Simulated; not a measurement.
The coordinates of a crystal:

```yaml
crystal:
  lattice:
    - [3.99117, 0.00000, 0.00000]
    - [0.00000, 3.99117, 0.00000]
    - [0.00000, 0.00000, 3.99117]
  atoms:
    - { symbol: W, position: [0.00000, 0.00000, 0.00000] }
    - { symbol: W, position: [0.00000, 0.50000, 0.50000] }
    - { symbol: W, position: [0.50000, 0.00000, 0.50000] }
    - { symbol: W, position: [0.50000, 0.50000, 0.00000] }
```

Question: Give a crystallographic description of this input.

Answer: The element is tungsten. The symmetry is that of Fm-3m (No. 225), on a face-centred cubic lattice. The structure is of the kind named face-centred cubic (Cu type). The cell holds four atoms. The W atoms are each bonded to twelve W in a cuboctahedral arrangement at 2.82 Å. The bonds build a three-dimensional framework.

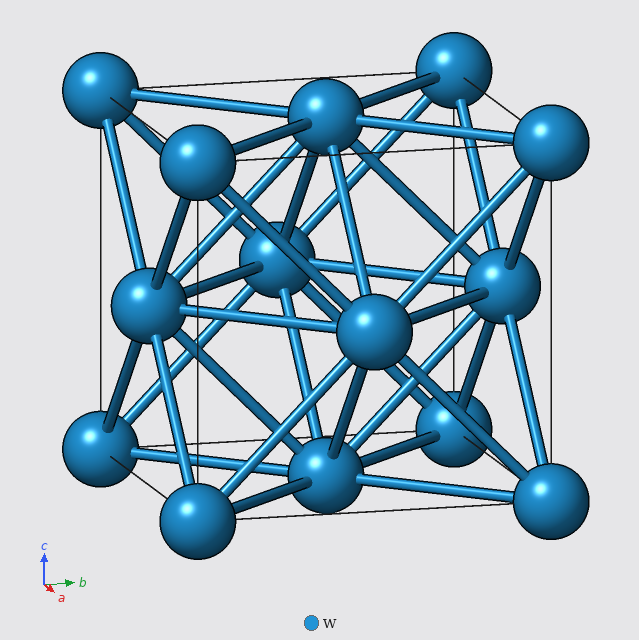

Structure drawing (ball-and-stick), viewed slightly off an axis. The box is the conventional unit cell; atoms on or close to its faces, edges and corners are drawn wherever they repeat. Colours: tungsten blue.

It derives from a structure as deposited in the Crystallography Open Database. The cell was then strained or its atoms displaced on purpose. An electronic-structure calculation with the program was run on it.

At this level of theory the cell isn't at rest (compressed, at 10 GPa), so its distances can differ from those at equilibrium, the more so the softer the solid.

Run time: a run of the calculation behind this needed 2.1 s of wall time on one thread of Arm Neoverse V2, with a peak memory of 0.32 GiB. Launch command: `dft run input.yaml --threads 1 --pin off --max-ram 2048MiB --backend cpu --events-out ev --progress --plain --runs-dir out`. The host was shared, and the program was a development build.
